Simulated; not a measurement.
The structure in question:

```yaml
crystal:
  lattice:
    - [2.76521, 0.00000, 0.00000]
    - [0.00000, 5.03900, 0.00000]
    - [0.00000, 0.00000, 2.64273]
  atoms:
    - { symbol: Ge, position: [0.50000, 0.50000, 0.00000] }
    - { symbol: Ge, position: [0.00000, 0.00000, 0.00000] }
```

Q: Work out the structure from the coordinates.

A: The element is germanium. It is base-centred orthorhombic, space group Cmmm (No. 65). The cell holds two atoms.

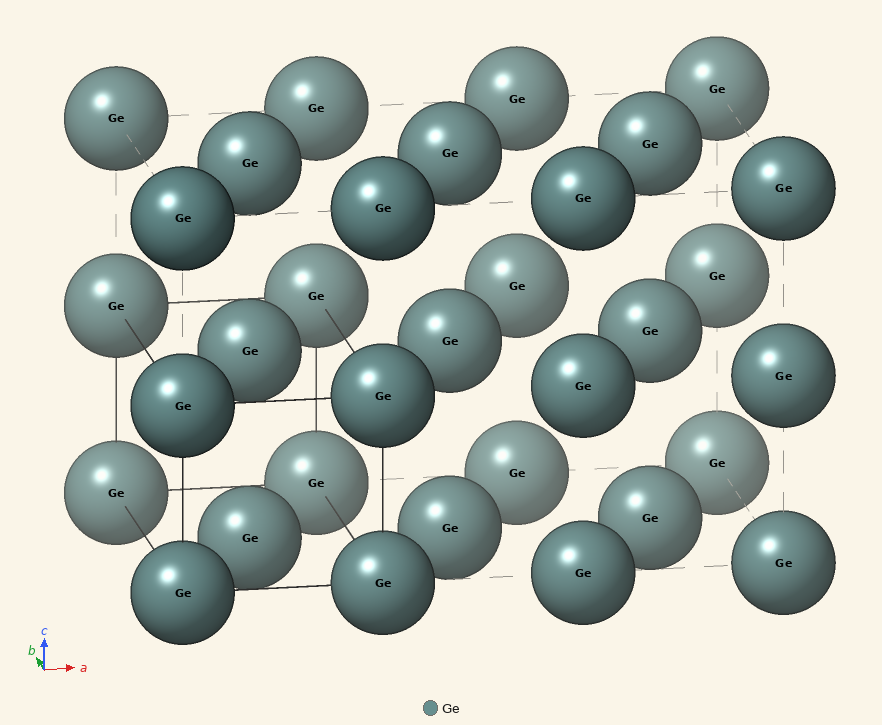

An orthographic spheres-only view of the structure, slightly off an axis. The picture spans 3×1×2 cells, one conventional unit cell being drawn with solid lines.

The structure was taken from a structure listed in the Materials Project. Earlier steps of the study, as a rule a relaxation of our own, may have changed the cell and positions, so they can lie some per cent off the listed ones. The program was used for an electronic-structure calculation on it.

Time and hardware: the PBEsol single point behind this (8 atoms in its input) took 23 s of wall time on 2 threads of AMD EPYC 7R43 (Zen 3), with a peak memory of 0.93 GiB. The host was shared with other jobs. The program was a development build.
